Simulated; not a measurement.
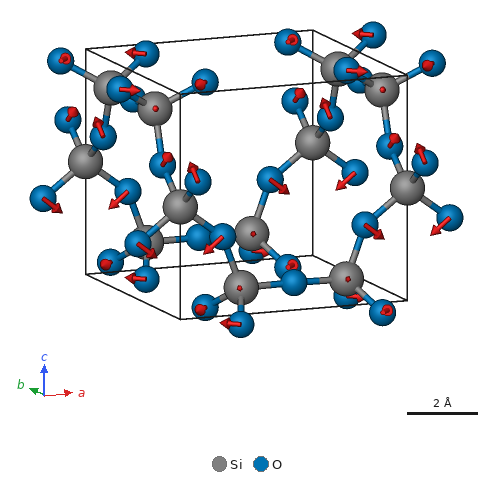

A relaxation of a crystal of SiO2 (set up in P-4m2). The starting structure is drawn; red arrows show the displacements, 30 times their true length.

The picture is a ball-and-stick view of the cell of the calculation, seen slightly off an axis.

Case: volume × 1.10, shape and atoms relaxed.

The calculation used DFT LDA, scalar-relativistic, plane waves, PAW. Settings: plane-wave cutoff 420 eV; k-point mesh 4 × 4 × 4; occupations gaussian; smearing width 0.02 eV; no spin polarisation; cell relaxed at fixed volume; force threshold 0.01 eV/Å; at most 30 steps.

Question: What happened in the run?

Answer: After 4 accepted moves (5 points after the start) the energy has fallen by 2.3 meV per atom. Largest force component: 0.26 eV/Å at the start, 0.0011 eV/Å at the end. Pressure: −8.31 GPa at the start and −7.44 GPa at the end. The SCF was repeated once at an unchanged geometry on a basis and grid sized afresh for the cell, which shifted the energy by less than 0.05 meV per atom at most. The largest moves relative to the cell, 0.026 Å, are those of O atoms. By element the largest moves are O 0.026 Å, Si 0.005 Å. The drawn cell changes at constant volume: a = b 7.097 → 7.093 Å (−0.1 %), c 6.631 → 6.638 Å (+0.1 %). Some distances before and after: O–Si 1.649 → 1.642 Å. The space group stays P-4m2 (No. 115).

Time and hardware: the LDA fixed-volume relaxation behind this (15 atoms in its input) took 42 s of wall time on 4 threads of Arm Neoverse V2, with a peak memory of 0.78 GiB. Launch command: `dft run input.yaml --threads 4 --pin off --max-ram 10240MiB --backend cpu --events-out ev --progress --plain --runs-dir out`. The host was shared, and the program was a development build.
